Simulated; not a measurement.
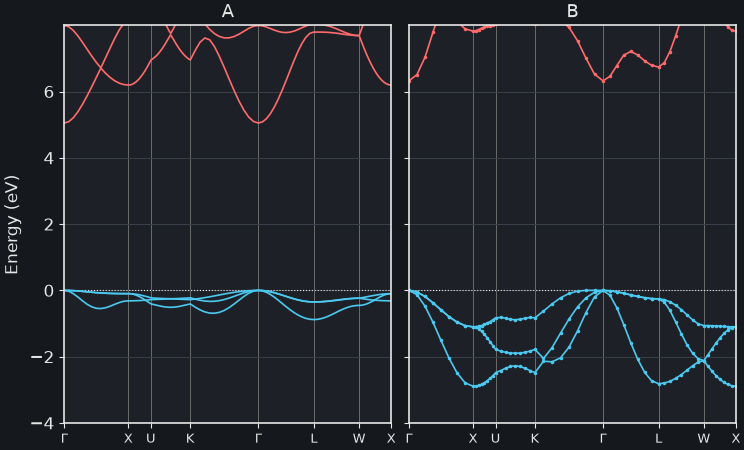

Band structures of two compounds with space group Fm-3m and 2 atoms in the cell that differ in one element, each in its own cell. Zero is the valence-band top, or the Fermi level for a metal. Computed with an electronic-structure code: DFT, PBE, all-electron LAPW, scalar-relativistic, no spin polarisation.

### Which panel is which compound? They are LiCl and RbCl.

A is RbCl; B is LiCl. Gaps along the path: LiCl 6.32 eV (direct), at 16.9 Å³ per atom; RbCl 5.05 eV (direct), at 35.1 Å³ per atom. Going from Li to the heavier Rb narrows the gap by 1.27 eV.

Time and hardware: of two timed runs behind this, the shorter needed 3.5 s of wall time and the longer 13 s, on one thread of Intel Xeon Platinum 8259CL (Skylake/Cascade Lake), where recorded. Some shared hosts; development build.
